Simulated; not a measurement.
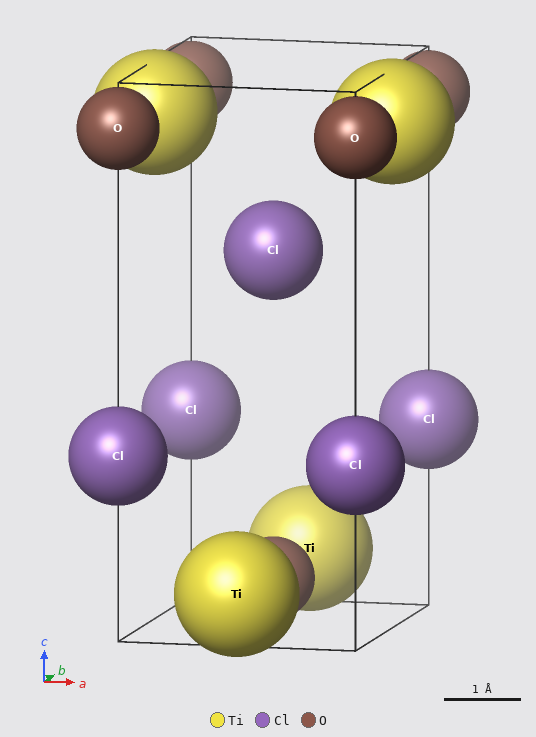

Drawn in the spheres-only manner and seen slightly off an axis. The wireframe shows the simulation cell.

```
CELL_PARAMETERS angstrom
3.22952 0.00000 0.00000
0.00000 3.98691 0.00000
0.00000 0.00000 7.46743
ATOMIC_POSITIONS crystal
Ti 0.00000 0.50000 0.90650
Ti 0.50000 0.00000 0.09350
Cl 0.50000 0.50000 0.66772
Cl 0.00000 0.00000 0.33228
O 0.00000 0.00000 0.91856
O 0.50000 0.50000 0.08144
```

Setup: unnamed code, DFT PBE+D3(BJ), scalar-relativistic, plane waves, PAW; plane-wave cutoff 420 eV, the zone sampled with 10×10×6 points, Gaussian smearing of 0.1 eV, no spin polarisation.

What net charge does each kind of atom have (Bader)?

Ti +1.87 e; Cl -0.59 e; O -1.28 e.

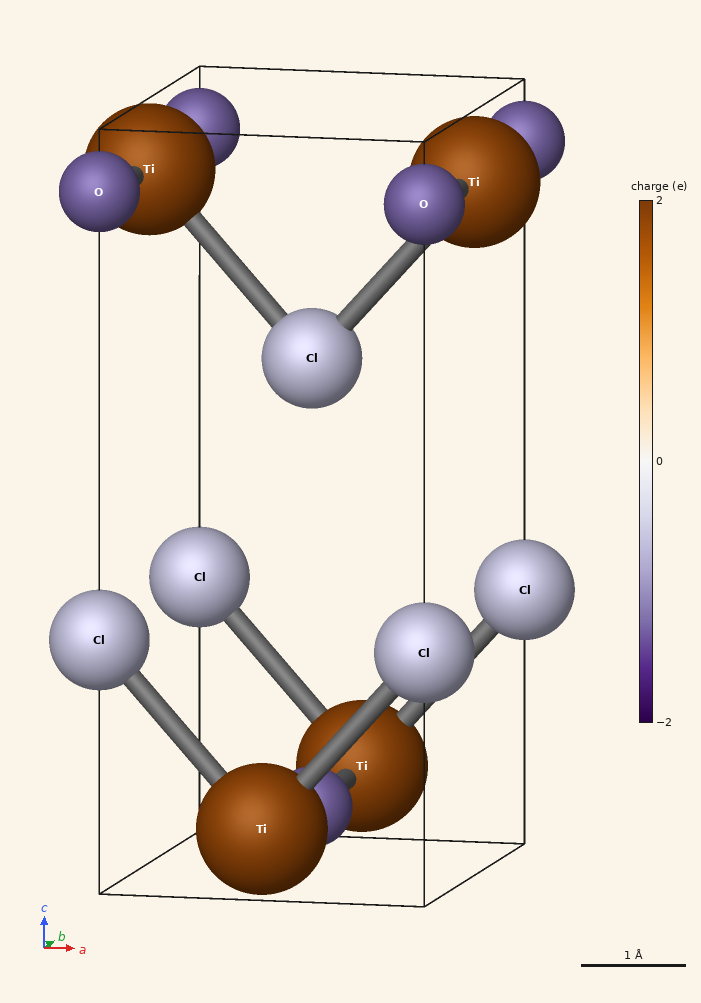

The atoms coloured by those charges.

The cell started as a structure as deposited in the Crystallography Open Database. Earlier steps of the study may have refined or changed the cell and positions. It was the input of a calculation with the program.

Time and hardware: the run behind this (6 atoms in its input, 2 SCF iterations) took 1.8 min of wall time on one thread of Arm Neoverse V2. Launch command: `dft run input.yaml --threads 1 --pin off --max-ram 2560MiB --backend cpu --events-out ev --progress --plain --runs-dir out`. The host was shared, and the program was a development build.
